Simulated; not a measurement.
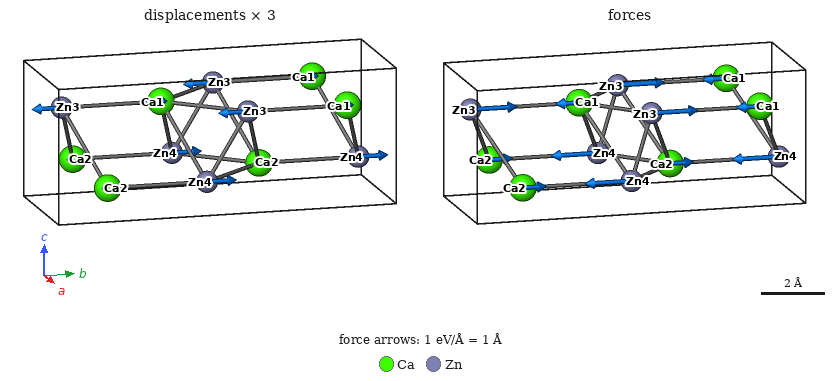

Left: a symmetric starting cell of CaZn, with blue arrows for the displacements applied to it (without the part that the change of the cell carries along). Right: the displaced structure with the computed forces. Besides, the cell is strained by −1.7 % along c, −2.8 % along b, −3.7 % along a (volume −8.0 %). Style: ball-and-stick. Shown: the conventional cell (2 times the calculation's cell), slightly off an axis. Lengths and directions refer to the drawn axes.

The calculation used DFT LDA, scalar-relativistic, plane waves, PAW. Set-up: plane-wave cutoff 420 eV; k-point mesh 10 × 10 × 10; occupations gaussian; smearing width 0.1 eV; no spin polarisation.

> Where do the forces point?

Atoms are displaced by up to 0.34 Å (root mean square over those that move 0.24 Å) relative to the cell: Ca2 0.07 Å along −b, Zn4 0.34 Å along +b. No relaxation follows. The starting cell wasn't computed here and needn't be at equilibrium, so the pressure needn't be due to the change alone. Some distances before and after: Ca–Zn 3.122 → 2.733 Å, Zn–Zn 2.610 → 2.283 Å, Ca–Zn 3.291 → 3.609 Å. The space group stays Cmcm (No. 63). The pressure is 4.1 GPa (not all of it need come from the change, since the unchanged cell can be under pressure at this level too). The principal stresses (compression positive) are 5.0 GPa along c, 4.4 GPa along a, 2.8 GPa along b. The largest forces, 1.6 eV/Å, act on Zn3 and Zn4; on Zn4 it points along −b. The forces mostly point back along the displacements (cosine −0.97).

Run time: the LDA single point behind this (4 atoms in its input) took 35 s on one thread (processor not recorded). Launch command: `dft run input.yaml --threads 1 --pin off --max-ram 1331MiB --backend cpu --events-out ev --progress --plain --runs-dir out`. The program was a development build.
